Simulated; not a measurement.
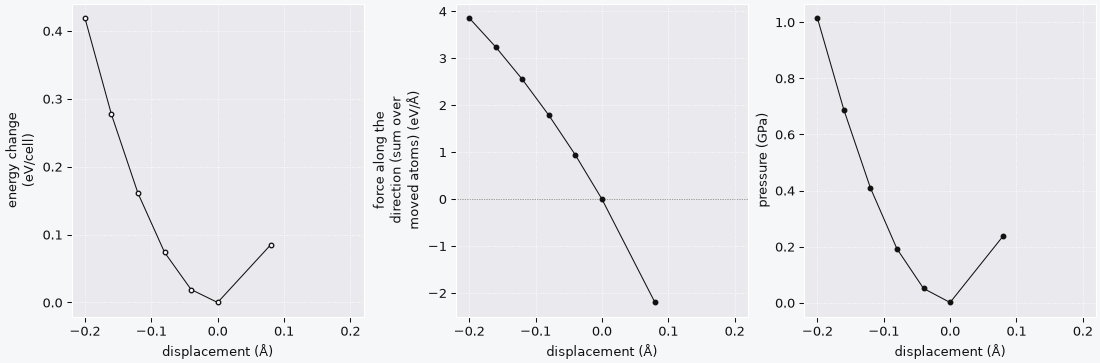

The picture above shows the energy change, force along the direction (sum over moved atoms) and pressure against displacement for SiC, space group F-43m (No. 216).

The given structure:
```
CELL_PARAMETERS angstrom
4.37973 0.00000 0.00000
0.00000 -4.37973 0.00000
0.00000 0.00000 -4.37973
ATOMIC_POSITIONS crystal
Si 0.00000 0.00000 0.00000
Si 0.50000 0.50000 0.00000
Si 0.50000 0.00000 0.50000
Si 0.00000 0.50000 0.50000
C 0.75000 0.75000 0.75000
C 0.25000 0.25000 0.75000
C 0.25000 0.75000 0.25000
C 0.75000 0.25000 0.25000
```

Calculation: one atom of a crystal moved along a line, all else fixed, by plane-wave density functional theory with PAW datasets, free energies less that of the undisturbed cell, pressure positive in compression; scalar-relativistic. Level: PBE, no spin polarisation.

```json
{"setting": "wave cutoff", "value": "420 eV"}
{"setting": "k mesh", "value": "6×6×6"}
{"setting": "occupations", "value": "Gaussian"}
{"setting": "smearing width", "value": "0.05 eV"}
{"setting": "k shift", "value": "(0, 0, 0) (mesh steps)"}
{"setting": "start", "value": "relaxed"}
{"setting": "moved atom", "value": "1"}
{"setting": "direction", "value": "(-0.5774, 0.5774, 0.5774) (Cartesian unit vector)"}
```

The points at displacement 0.12 Å, 0.16 Å and 0.20 Å are left out of the plot. What values does the calculation give there?

```tsv
displacement (Å)	energy change (eV/cell)	force along the direction (sum over moved atoms) (eV/Å)	pressure (GPa)
0.12	0.1986	-3.5	0.564
0.16	0.3673	-5.0	1.057
0.20	0.5980	-6.6	1.741
```

Timing: 10 of the runs behind this (PBE single point; inputs of 8 atoms) needed 4.3 to 7.2 s of wall time each (median 5.3 s), on one thread of Arm Neoverse V2. Launch command: `dft run input.yaml --threads 1 --pin off --max-ram 2560MiB --backend cpu --events-out ev --progress --plain --runs-dir out`. The hosts were shared, and the program was a development build.
